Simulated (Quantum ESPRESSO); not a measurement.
## Run report: FeSi2, projected density-of-states run (part 3 of 3)

The same run, continued: FeSi2 (P4/mmm, 3 atoms in the cell); Kohn-Sham DFT of a periodic cell, PBEsol, DFT+U, GBRV 1.5 PBEsol, spin-polarised (Quantum ESPRESSO 7.5); cutoff 761.92 eV, 8×8×4 k-mesh, fermi-dirac of 0.05 eV, collinear spins. The structure derives from an entry of the Crystallography Open Database.

Geometry of the input (Å; fractional positions):
```
2.6840  0.0000  0.0000
0.0000  2.6840  0.0000
0.0000  0.0000  5.1280
Fe 0.0000  0.0000  0.0000
Si 0.5000  0.5000  0.7300
Si 0.5000  0.5000  0.2700
```

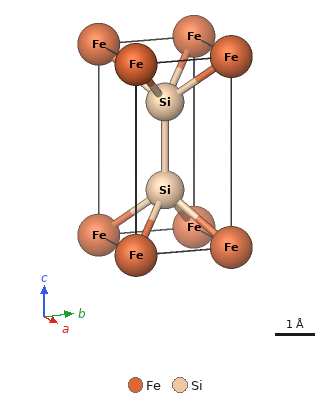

Figure 1. The structure as given in the input (ball-and-stick view of the cell of the calculation, seen slightly off an axis).

The program's output, continued:
```
   -70.8319 -37.2026 -37.1120 -37.0874   0.4631   5.1290   6.3763  11.9645
    12.7589  12.7838  14.6280  15.3658  16.9320  19.1269  20.6311  21.2479
    21.9028  23.0176  24.2524  24.4680  25.1888  25.9450

          k = 0.0000 0.1972 0.2064 (  1761 PWs)   bands (ev):

   -70.8319 -37.2026 -37.1120 -37.0874   0.8026   3.4939   8.2458  11.9553
    12.7857  12.8037  14.4262  15.3031  17.3051  18.5111  19.5430  19.8658
    22.6257  22.7576  23.6814  25.6113  26.2953  27.9201

          k = 0.0000 0.1972-0.4128 (  1758 PWs)   bands (ev):

   -70.8319 -37.2026 -37.1120 -37.0874   1.6093   2.0825   9.6616  11.8294
    12.7877  12.8687  14.2971  15.2446  16.6415  18.2863  18.7964  20.2548
    21.5381  22.3457  24.4023  26.4164  28.2181  28.8430

          k = 0.0000 0.3943 0.0000 (  1750 PWs)   bands (ev):

   -70.8269 -37.1964 -37.1666 -37.0824   1.4015   5.8470   7.2607  10.5622
    12.1833  12.3540  13.1060  15.6129  15.7597  19.1304  19.9572  20.2511
    22.2136  22.2432  24.3428  26.4057  26.7720  27.0266

          k = 0.0000 0.3943 0.2064 (  1758 PWs)   bands (ev):

   -70.8269 -37.1964 -37.1666 -37.0824   1.7350   4.3255   8.9482  10.8948
    12.1866  12.2144  12.6311  15.5694  16.2796  17.9996  19.1709  20.6453
    22.0177  23.2106  23.2160  26.3901  28.4287  28.5716

          k = 0.0000 0.3943-0.4128 (  1760 PWs)   bands (ev):

   -70.8269 -37.1964 -37.1666 -37.0824   2.5693   2.9106  10.1197  11.6481
    11.7668  12.1900  12.2255  15.5275  16.6245  17.0820  18.0893  21.5752
    21.8626  23.0453  23.9538  25.4153  27.6087  30.2932

          k = 0.0000 0.5915 0.0000 (  1750 PWs)   bands (ev):

   -70.8219 -37.2210 -37.1903 -37.0775   2.8714   6.9263   7.9503   8.6436
    11.3284  11.6811  11.9995  15.2325  15.8816  18.0892  18.5305  21.7358
    22.0515  23.6563  24.4375  27.0259  27.9566  28.4907

          k = 0.0000 0.5915 0.2064 (  1749 PWs)   bands (ev):

   -70.8219 -37.2209 -37.1903 -37.0775   3.1893   5.5963   8.2486  10.1640
    10.4566  11.6845  12.0793  15.8597  16.1165  17.4426  18.7287  21.2071
    21.9491  23.8782  23.8819  26.4007  27.6604  27.6752

          k = 0.0000 0.5915-0.4128 (  1762 PWs)   bands (ev):

   -70.8219 -37.2209 -37.1903 -37.0775   4.0614   4.1916   8.9038   9.4032
    11.3334  11.6878  12.1857  15.8381  16.5213  17.0484  18.4454  21.9618
    22.2663  22.8312  23.3283  25.2847  26.8509  28.5838

          k = 0.0000-0.7886 0.0000 (  1748 PWs)   bands (ev):

   -70.8198 -37.2434 -37.1877 -37.0754   4.1641   6.2534   7.7211   9.6903
    10.2635  11.2791  11.4931  14.9260  16.0004  17.7442  18.3366  21.9437
    22.8118  24.4785  24.7496  25.6474  27.2889  28.9477

          k = 0.0000-0.7886 0.2064 (  1760 PWs)   bands (ev):

   -70.8198 -37.2434 -37.1877 -37.0754   4.4486   6.5823   6.6053   9.1345
    11.0384  11.4963  11.5702  15.9884  16.0801  17.2048  18.4732  21.2271
    22.6280  24.6251  24.7259  25.1342  26.0627  28.0191

          k = 0.0000-0.7886-0.4128 (  1752 PWs)   bands (ev):

   -70.8198 -37.2434 -37.1877 -37.0754   5.2039   5.3796   7.2962   7.9335
    11.4995  11.6588  12.2341  15.9765  16.3953  17.1837  19.0763  20.7188
    22.3886  22.4739  24.7393  26.0956  26.5419  26.8127

          k = 0.1972 0.1972 0.0000 (  1759 PWs)   bands (ev):

   -70.8298 -37.2001 -37.1109 -37.1089   0.7780   5.3758   6.6694  11.9749
    12.4600  12.5360  14.3059  15.2373  17.1531  17.2774  20.8000  21.3480
    22.3215  23.2428  23.3118  23.6342  25.6497  27.4725

          k = 0.1972 0.1972 0.2064 (  1762 PWs)   bands (ev):

   -70.8298 -37.2001 -37.1109 -37.1089   1.1157   3.7756   8.4871  11.9876
    12.4575  12.6250  14.0830  15.1160  17.5412  17.5894  18.9854  19.8654
    20.6898  24.6015  25.3782  25.3996  25.9080  27.7513

          k = 0.1972 0.1972-0.4128 (  1766 PWs)   bands (ev):

   -70.8298 -37.2001 -37.1109 -37.1089   1.9299   2.3641   9.8501  11.9197
    12.4533  12.7375  13.8565  15.1656  16.6922  18.5867  18.6021  18.7560
    19.4781  25.1736  25.8921  26.8393  28.3202  28.6593

          k = 0.1972 0.3943 0.0000 (  1765 PWs)   bands (ev):

   -70.8249 -37.1940 -37.1641 -37.1046   1.7008   6.0944   7.4978  10.6952
    11.9428  12.3196  13.0253  15.4734  15.8734  17.9051  19.3513  20.4678
    21.9317  22.5750  23.7783  24.5512  27.2991  28.1016

          k = 0.1972 0.3943 0.2064 (  1759 PWs)   bands (ev):

   -70.8249 -37.1940 -37.1641 -37.1046   2.0318   4.5966   9.1171  11.0117
    11.9538  12.2458  12.6427  15.2627  16.4194  18.0439  18.3542  19.8415
    20.8322  22.3648  25.7481  26.0940  27.4431  28.7087

          k = 0.1972 0.3943-0.4128 (  1758 PWs)   bands (ev):

   -70.8249 -37.1940 -37.1641 -37.1046   2.8630   3.1922  10.1698  11.6593
    11.9113  12.1021  12.2391  15.2019  16.8008  17.2506  18.1175  19.4406
    19.6376  24.5549  25.2090  27.2237  27.8774  28.7550

          k = 0.1972 0.5915 0.0000 (  1761 PWs)   bands (ev):

   -70.8199 -37.2182 -37.1879 -37.0993   3.1383   7.1774   8.1059   8.8343
    11.3725  11.5140  12.2163  15.3621  15.8517  18.1392  18.5105  19.0946
    22.1152  23.6169  24.2365  25.3818  25.8019  27.8662

          k = 0.1972 0.5915 0.2064 (  1767 PWs)   bands (ev):

   -70.8199 -37.2181 -37.1879 -37.0993   3.4532   5.8439   8.4274  10.2338
    10.5967  11.6242  12.2510  15.4731  16.3977  17.5387  18.7189  19.8267
    21.1489  21.8986  24.8791  25.8180  26.7997  27.1911

          k = 0.1972 0.5915-0.4128 (  1758 PWs)   bands (ev):

   -70.8199 -37.2181 -37.1879 -37.0993   4.2944   4.4749   9.0256   9.5868
    11.3788  11.6660  12.3151  15.4420  16.8875  17.1214  18.7346  19.8222
    20.9450  22.1420  23.4252  25.5793  26.1920  28.3263

          k = 0.1972-0.7886 0.0000 (  1758 PWs)   bands (ev):

   -70.8178 -37.2405 -37.1853 -37.0972   4.3705   6.5581   7.9884   9.5071
    10.3324  11.5093  11.7572  15.0296  16.0332  17.7318  18.3755  19.4830
    22.2276  23.1253  24.9195  25.5704  26.1956  27.0542

          k = 0.1972-0.7886 0.2064 (  1770 PWs)   bands (ev):

   -70.8179 -37.2405 -37.1854 -37.0972   4.6557   6.8079   6.8829   9.3150
    10.7062  11.7305  11.9008  15.5119  16.5453  17.3577  18.6496  19.8699
    21.1622  23.1835  23.5107  24.9953  26.1652  26.9715

          k = 0.1972-0.7886-0.4128 (  1756 PWs)   bands (ev):

   -70.8179 -37.2405 -37.1854 -37.0972   5.4902   5.4973   7.6161   8.1307
    11.2885  11.8099  12.3666  15.6064  16.8988  17.2422  19.7062  20.0659
    20.5722  22.2539  22.3808  24.6273  24.6946  29.1154

          k = 0.3943 0.3943 0.0000 (  1765 PWs)   bands (ev):

   -70.8201 -37.1880 -37.1600 -37.1561   2.5718   6.8142   8.0784  10.8914
    11.2262  12.0520  12.5105  15.5026  16.1132  16.2574  19.2601  19.9652
    21.2225  21.3133  23.1644  23.3619  26.2412  27.2168

          k = 0.3943 0.3943 0.2064 (  1759 PWs)   bands (ev):

   -70.8201 -37.1881 -37.1600 -37.1561   2.8942   5.3789   9.4071  11.2363
    11.3670  12.1501  12.2606  14.7744  16.6360  16.7909  18.4409  18.8189
    20.4472  22.6905  23.0116  24.2291  26.5347  28.7134

          k = 0.3943 0.3943-0.4128 (  1768 PWs)   bands (ev):

   -70.8201 -37.1881 -37.1600 -37.1561   3.7027   4.0209  10.0385  11.6879
    11.7137  11.8409  12.4037  14.3780  17.2430  17.4488  17.6835  17.7988
    18.8132  24.4761  24.7916  25.5919  25.7163  26.2029

          k = 0.3943 0.5915 0.0000 (  1780 PWs)   bands (ev):

   -70.8152 -37.2114 -37.1821 -37.1520   3.8942   7.9045   8.3229   9.4903
    11.4021  11.4880  12.1506  15.7330  15.9546  16.6840  17.7845  19.0603
    20.0177  21.0296  22.3888  23.7745  25.7161  26.5424

          k = 0.3943 0.5915 0.2064 (  1768 PWs)   bands (ev):

   -70.8152 -37.2114 -37.1821 -37.1520   4.1965   6.5337   8.8652  10.2464
    11.0642  11.7507  12.2685  14.9488  16.6751  17.0057  17.6986  19.0191
    20.3145  21.0800  21.8570  23.7223  24.3417  27.1606

          k = 0.3943 0.5915-0.4128 (  1768 PWs)   bands (ev):

   -70.8152 -37.2114 -37.1821 -37.1520   4.9173   5.3114   9.2851  10.0337
    11.2246  11.9723  12.5313  14.5523  17.3261  17.3314  17.8138  18.6070
    19.0274  22.0827  22.8810  23.0819  23.6317  26.5473

          k = 0.3943-0.7886 0.0000 (  1784 PWs)   bands (ev):

   -70.8131 -37.2333 -37.1797 -37.1496   4.9211   7.4324   8.7647   9.2360
    10.4893  11.9845  12.1636  15.4165  16.2632  17.1410  17.2593  18.4040
    19.9017  19.9971  22.8724  23.6384  25.8946  26.8282

          k = 0.3943-0.7886 0.2064 (  1772 PWs)   bands (ev):

   -70.8131 -37.2333 -37.1797 -37.1496   5.1904   7.4053   7.7343   9.7754
    10.4211  12.0700  12.3204  15.2129  16.8877  17.0114  18.0687  18.8534
    19.2719  20.4621  22.1995  22.7099  24.8735  25.8086

          k = 0.3943-0.7886-0.4128 (  1772 PWs)   bands (ev):

   -70.8131 -37.2333 -37.1797 -37.1496   5.7564   6.3726   8.5215   8.6648
    10.9268  12.1296  12.5332  15.0736  17.1991  17.4312  18.1408  19.6731
    20.0209  20.0721  21.3372  22.2637  22.6188  26.9377

          k = 0.5915 0.5915 0.0000 (  1790 PWs)   bands (ev):

   -70.8104 -37.2055 -37.2036 -37.1764   4.9365   8.4401   8.9921  10.0924
    11.1565  11.1821  12.0471  15.9009  16.2282  16.4738  16.5624  18.4672
    19.2314  19.5382  20.1792  21.8142  25.8667  27.3119

          k = 0.5915 0.5915 0.2064 (  1774 PWs)   bands (ev):

   -70.8104 -37.2055 -37.2036 -37.1764   5.1944   7.4902   9.3495  10.1239
    11.1058  11.6764  12.1285  14.7515  16.5419  16.7781  17.3314  18.1316
    18.9670  20.7724  20.8683  21.3702  23.3833  27.8433

          k = 0.5915 0.5915-0.4128 (  1776 PWs)   bands (ev):

   -70.8104 -37.2055 -37.2036 -37.1764   5.6576   6.6281   9.5525  10.1596
    11.0505  11.9574  12.1810  14.2801  16.6414  17.4049  17.6646  18.1105
    19.0734  20.0032  20.5123  23.3934  23.5323  25.3817

          k = 0.5915-0.7886 0.0000 (  1792 PWs)   bands (ev):

   -70.8084 -37.2262 -37.2017 -37.1740   5.5576   8.7163   9.2941   9.9052
    10.6267  11.7566  12.0000  15.5711  16.2812  16.4651  16.9297  17.5330
    18.3900  19.4012  20.0990  20.8937  26.1622  26.2463

          k = 0.5915-0.7886 0.2064 (  1772 PWs)   bands (ev):

   -70.8084 -37.2262 -37.2017 -37.1740   5.7482   8.4234   8.9253  10.3029
    10.4799  11.7123  12.1020  15.4577  16.0168  16.7102  17.2240  17.8583
    18.8429  19.1270  20.7613  21.0416  24.0379  26.4837

          k = 0.5915-0.7886-0.4128 (  1756 PWs)   bands (ev):

   -70.8084 -37.2262 -37.2017 -37.1740   6.0114   7.7987   9.3133   9.8085
    10.7551  11.6538  12.2147  14.9633  16.0696  17.6388  17.7194  17.7819
    19.0003  19.0541  20.1315  22.4688  23.7148  24.9644

          k =-0.7886-0.7886 0.0000 (  1776 PWs)   bands (ev):

   -70.8065 -37.2233 -37.2233 -37.1716   5.8427   9.6730   9.6730  10.6761
    10.6761  10.9617  11.4765  14.4479  16.8314  17.2108  17.2108  17.7172
    17.8804  18.4050  19.3902  19.3902  25.0776  26.3014

          k =-0.7886-0.7886 0.2064 (  1764 PWs)   bands (ev):

   -70.8065 -37.2233 -37.2233 -37.1716   5.9671   9.6505   9.6505  10.2712
    10.7140  10.7140  11.6608  15.6231  16.0057  16.6733  16.6733  17.8804
    18.0417  18.3671  20.6605  20.6605  24.0340  26.2987

          k =-0.7886-0.7886-0.4128 (  1760 PWs)   bands (ev):

   -70.8065 -37.2233 -37.2233 -37.1716   6.1095   9.6300   9.6300   9.7313
    10.7495  10.7495  11.8834  15.3692  16.3337  16.3337  16.9516  17.8805
    18.1752  18.2310  22.3112  22.3923  22.3923  25.0984

     the Fermi energy is    14.6569 ev

!    total energy              =    -269.01443202 Ry
     estimated scf accuracy    <          3.2E-10 Ry
     smearing contrib. (-TS)   =      -0.00058860 Ry
     internal energy E=F+TS    =    -269.01384342 Ry

     The total energy is F=E-TS. E is the sum of the following terms:
     one-electron contribution =    -211.15369653 Ry
     hartree contribution      =     118.63836586 Ry
     xc contribution           =     -38.02323397 Ry
     ewald contribution        =    -138.77309946 Ry
     Hubbard energy            =       0.29782069 Ry

     total magnetization       =     1.90 Bohr mag/cell
     absolute magnetization    =     2.47 Bohr mag/cell

     convergence has been achieved in  18 iterations

     Forces acting on atoms (cartesian axes, Ry/au):

     atom    1 type  1   force =     0.00000000    0.00000000    0.00000000
     atom    2 type  2   force =     0.00000000    0.00000000   -0.05697065
     atom    3 type  2   force =     0.00000000    0.00000000    0.05697065

     Total force =     0.080569     Total SCF correction =     0.000001

     Computing stress (Cartesian axis) and pressure

          total   stress  (Ry/bohr**3)                   (kbar)     P=      185.45
   0.00139459   0.00000000   0.00000000          205.15        0.00        0.00
   0.00000000   0.00139459   0.00000000            0.00      205.15        0.00
   0.00000000   0.00000000   0.00099281            0.00        0.00      146.05

=------------------------------------------------------------------------------=
   JOB DONE.
=------------------------------------------------------------------------------=
```

File pp_spin.out:
```
This program is part of the open-source Quantum ESPRESSO suite
     for quantum simulation of materials; please cite
         "P. Giannozzi et al., J. Phys.:Condens. Matter 21 395502 (2009);
         "P. Giannozzi et al., J. Phys.:Condens. Matter 29 465901 (2017);
         "P. Giannozzi et al., J. Chem. Phys. 152 154105 (2020);
          URL
     in publications or presentations arising from this work. More details at

     ./tmp/pwscf.save/

     IMPORTANT: XC functional enforced from input :
     Exchange-correlation= PBESOL
                           (   1   4  10   8   0   0   0)
     Any further DFT definition will be discarded
     Please, verify this is what you really want

     G-vector sticks info
     --------------------
     sticks:   dense  smooth     PW     G-vecs:    dense   smooth      PW
     Sum         917     457    145                39909    14039    2513

     Using Slab Decomposition

     Check: negative core charge=   -0.000013

     Calling punch_plot, plot_num =   6
     Writing data to file  spin.dat
     Reading data from file  spin.dat

     Writing data to be plotted to file spin.cube
     Plot Type: 3D                     Output format: Gaussian cube

=------------------------------------------------------------------------------=
   JOB DONE.
=------------------------------------------------------------------------------=
```

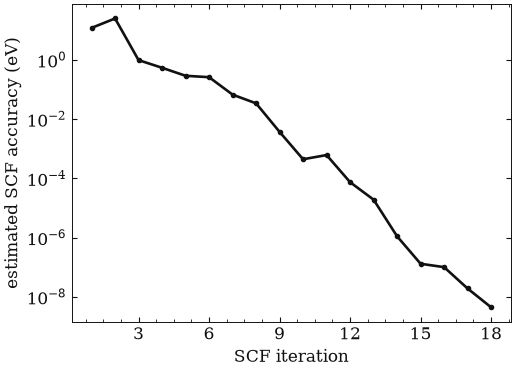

Figure 2. Convergence of the self-consistent field: estimated SCF accuracy against the iteration. The field takes 18 iterations in all.

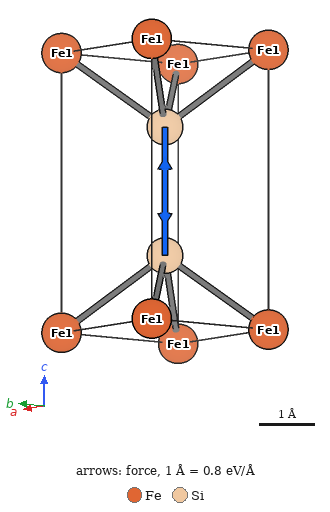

Figure 3. Forces on the atoms as blue arrows (ball-and-stick view of the cell of the calculation, seen at an oblique angle; atoms are numbered from 1 in the order of the input). The largest act on Si2, Si3 (1.46 eV/Å). The geometry is not a stationary point of this energy.

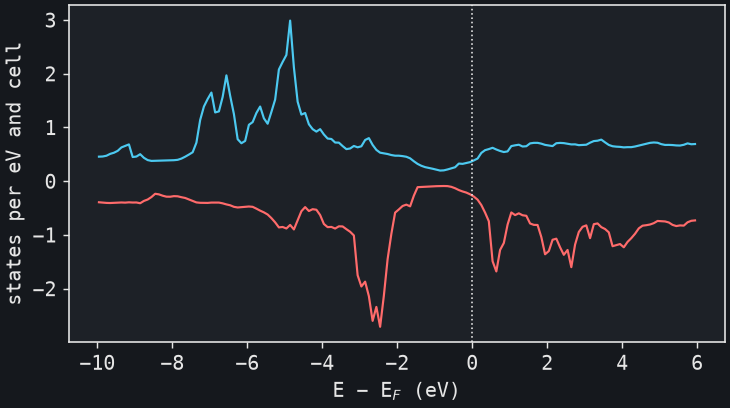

Figure 4. Density of states from the levels on the mesh of the run, whose fine structure reflects that mesh, with energies from the Fermi level of the run (spin down drawn downwards). At the top of the window the curve may fall because the computed bands end.

Summary:

| quantity | value |
| --- | --- |
| outcome | converged |
| space group (tolerance 0.01 Å) | P4/mmm (123) |
| electrons treated | 24 |
| free energy | −3660.1278 eV |
| Fermi energy of the self-consistent step | 14.657 eV |
| gap on the k-point mesh | none (metallic) |
| net moment of the cell | 1.90 μB |
| integrated absolute moment | 2.47 μB |
| pressure | 18.54 GPa |
| largest force (length of the vector) | 1.465 eV/Å |
| wall time | 2.1 min (CPU time 4 min) |
| peak memory | 0.34 GiB |

Notes:

The cell is under a pressure of 18.5 GPa at this level, so it is not at its volume of zero pressure.

Hardware: 2 MPI ranks of Intel Xeon Platinum 8488C (Sapphire Rapids). The host was shared with other jobs.
